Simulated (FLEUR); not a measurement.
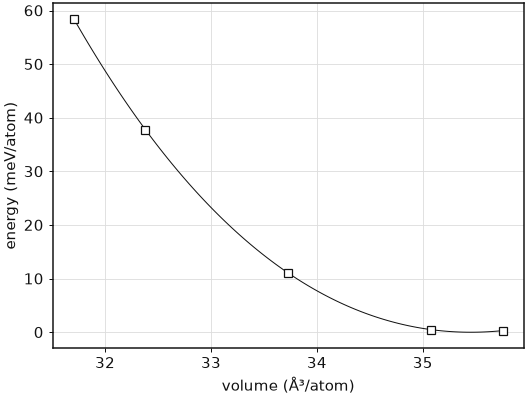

Plotted: energy against volume.

Computed with FLEUR MaX-R8.1 (later development tree): all-electron LAPW DFT, no spin polarisation; energies at scaled volumes of the given cell, shape and fractions fixed, counted from the fit's minimum, third-order Birch-Murnaghan fit. Level: PBE.

**For which of these solids was it computed?**
A. Ru, P6_3/mmc (No. 194)
B. C, P6_3/mmc (No. 194)
C. TePb, Fm-3m (No. 225)

C, TePb: energy from 0.30 meV/atom to 58.40 meV/atom, V0 35.45 Å³/atom, B0 38.5 GPa. The others give: Ru, energy from 2.70 meV/atom to 83.25 meV/atom, V0 13.77 Å³/atom, B0 312 GPa; C, energy from 0.18 meV/atom to 36.37 meV/atom, V0 5.702 Å³/atom, B0 434 GPa.

For C, limits of the calculation: the atomic fractions, and in a volume scan the shape, are frozen while scaling, which makes layered, chain and framework solids too stiff.

For Ru, limits of the calculation: the atomic fractions, and in a volume scan the shape, are frozen while scaling, which makes layered, chain and framework solids too stiff.

For TePb, limits of the calculation: spin-orbit coupling left out, heavy elements.
